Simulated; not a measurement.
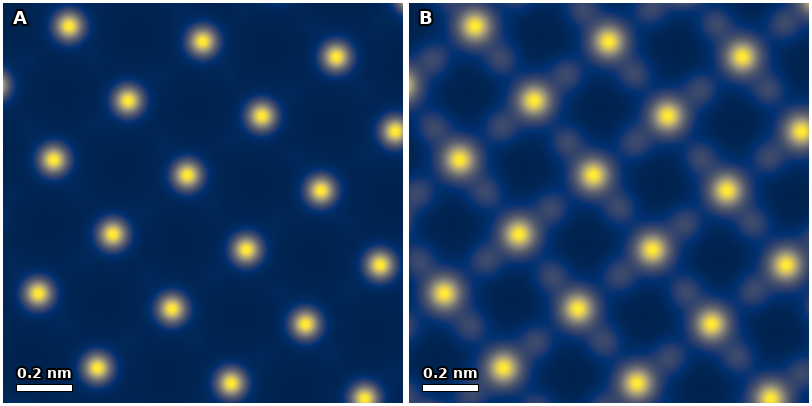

Two simulated images of the same area of WO₂ (P4_2/mnm, No. 136) along [001], with a probe of 0.79 Å. One is incoherent Z contrast (Z^1.8 per atom), the other the projected potential of neutral atoms blurred by the probe (iDPC-like, thin sample). Brightness is counted from the darkest point of the image. Model: the end point of a relaxation with DFT, r2SCAN, plane waves, PAW.

Which panel is which, and how can one tell?

A is the Z-contrast image and B the potential image. The columns of 1 O per repeat reach about 3 % of the brightest peak (1 W) in A but about 22 % in B, mainly since the potential grows much more slowly with atomic number. The O columns show clearly in B alone.

Run time: the r2SCAN relaxation behind this (6 atoms in its input) took 22 s (wall time) on 2 threads of AMD EPYC 7R13 (Zen 3), with a peak memory of 0.68 GiB. The host was shared, so the time is rough. The program was a development build.
